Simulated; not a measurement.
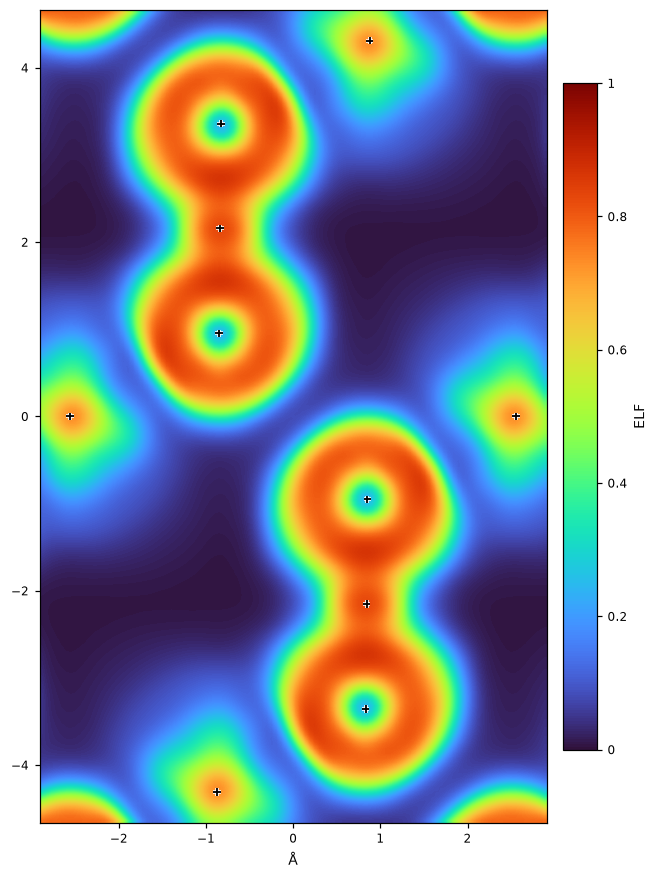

The electron localisation function on a plane through atoms (crosses mark nuclei in the plane).

Level of theory: DFT PBE+D3(BJ), scalar-relativistic, plane waves, PAW.

Candidates:
A. Pt$_{4}$CSe$_{8}$SO (slab), a = 7.54 Å, b = 7.54 Å, c = 23.41 Å, α = 90.00°, β = 90.00°, γ = 120.00°. 
B. NiHO$_{2}$, a = 5.12 Å, b = 2.95 Å, c = 4.63 Å, α = 90.00°, β = 111.31°, γ = 90.00°. Space group C2/m; computed without spin polarisation.
C. BBr$_{3}$, a = 6.47 Å, b = 6.47 Å, c = 6.87 Å, α = 90.00°, β = 90.00°, γ = 120.00°. Space group P6₃/m.

**Which candidate gave the map?**

Candidate B: NiHO$_{2}$ on the (010) plane of the conventional cell, which holds Ni, O and H. O–H (1.20 Å): the ELF peaks at about 0.85 between the atoms. Ni–O (1.95 Å): the ELF peaks at about 0.85 in the valence shell of O, 0.6 Å from its nucleus, and is about 0.25 at the midpoint: no shared electron pair shows on this line.

Time and hardware: 3 timed runs behind this (inputs of 4 to 15 atoms) took 19 s to 11 min of wall time each, on 2 to 4 threads of Arm Neoverse V2. The hosts were shared with other jobs. The program was a development build.
